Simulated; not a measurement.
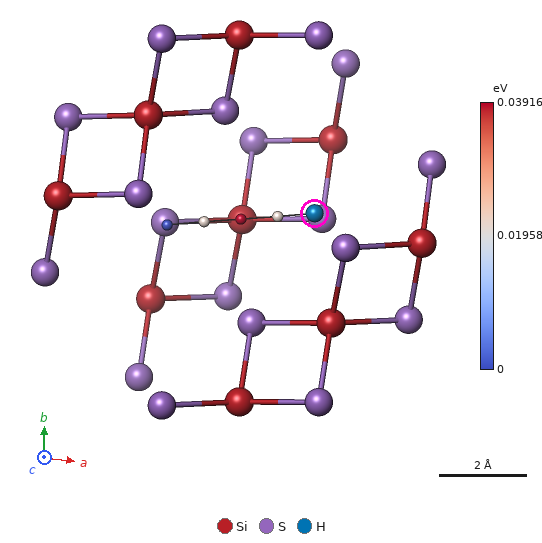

A search for the minimum-energy path of a defect cell of composition Si₈HS₁₆ (25 atoms in the cell) by the nudged elastic band. Images are numbered from 0 (start) to 4 (end). The start is drawn whole; smaller spheres mark the moving atoms (H) in the later images, joined by lines and coloured by the energy of the image relative to the start. Style: ball-and-stick. Shown: the atoms within 5.9 Å of the middle of the path, along the c axis. The moving atom is ringed, with any periodic copies. Bonds to atoms that aren't drawn are left out.

These are results of DFT PBE, scalar-relativistic, plane waves, PAW, not measurements. Settings: plane-wave cutoff 420 eV; k-point mesh 2 × 2 × 2; Gaussian smearing 0.02 eV; spin collinear; 3 movable images; climbing image.

What moves, how far, and at what cost in energy?

The H atom travels furthest, 3.42 Å from end to end, roughly along [−3 −1 0], on a straight line. At the highest image its nearest neighbour (S) is 2.52 Å away, against 2.93 Å at the start. The barrier is about 0.039 eV in both directions, with image 2 at the top; the ends have the same energy. The band converged in 2 iterations. The largest component of the band force went from 0.075 to 0.021 eV/Å. The climbing image converged on the top of the path. Its curvatures weren't checked.

Limits of the set-up: the periodic images lie only 8.5 Å apart, so the values are limited by the cell's size.

Cost: 3.4 min on 4 threads of AMD EPYC 7B13 (Zen 3), on a shared host, peak memory 3.8 GiB.
